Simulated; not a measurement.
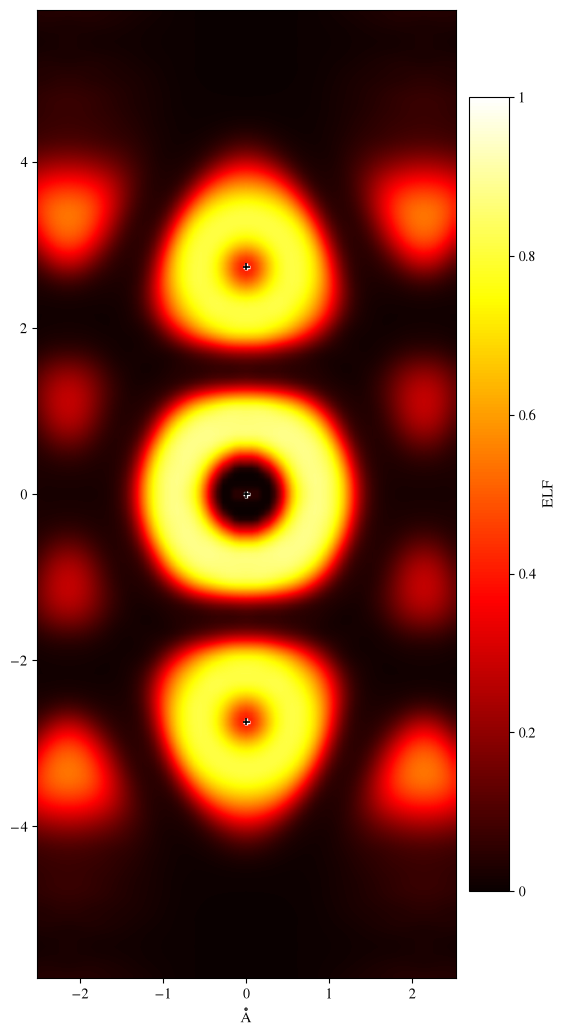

The ELF on a plane through atoms (crosses mark nuclei in the plane).

Method: DFT, LDA, PAW with the program's default frozen-core files, scalar-relativistic.

Candidates:
A. ZrB₂, a = 3.16 Å, b = 3.16 Å, c = 3.52 Å, α = 90.00°, β = 90.00°, γ = 120.00°. Space group P6/mmm; computed pressure about −7 GPa in this cell.
B. SiNi, a = 3.09 Å, b = 3.34 Å, c = 4.79 Å, α = 90.00°, β = 90.00°, γ = 90.00°. Space group Pmmn; computed pressure about −18 GPa in this cell; the program warned that a starting moment wasn't kept; spin-polarised, but the moments vanished.
C. BaF₂, a = 4.34 Å, b = 4.34 Å, c = 10.95 Å, α = 90.00°, β = 90.00°, γ = 120.00°. Space group R-3m; changed on purpose from its base cell (equal xy, yz and zx shear strains of +2 %, PAW files); computed pressure about −4 GPa in this cell.

Q: Which system is this?

A: Candidate C: BaF₂ on the (010) plane of the conventional cell, which holds Ba and F. Ba–F (2.74 Å): the ELF is about 0.15 at the midpoint (an ionic contact with no shared pair).

Run times: 3 timed runs behind this (inputs of 3 to 4 atoms) took 5.1 to 48 s of wall time each, on one thread of Arm Neoverse V1 or Arm Neoverse V2. The hosts were shared, so the times are rough. The program was a development build.
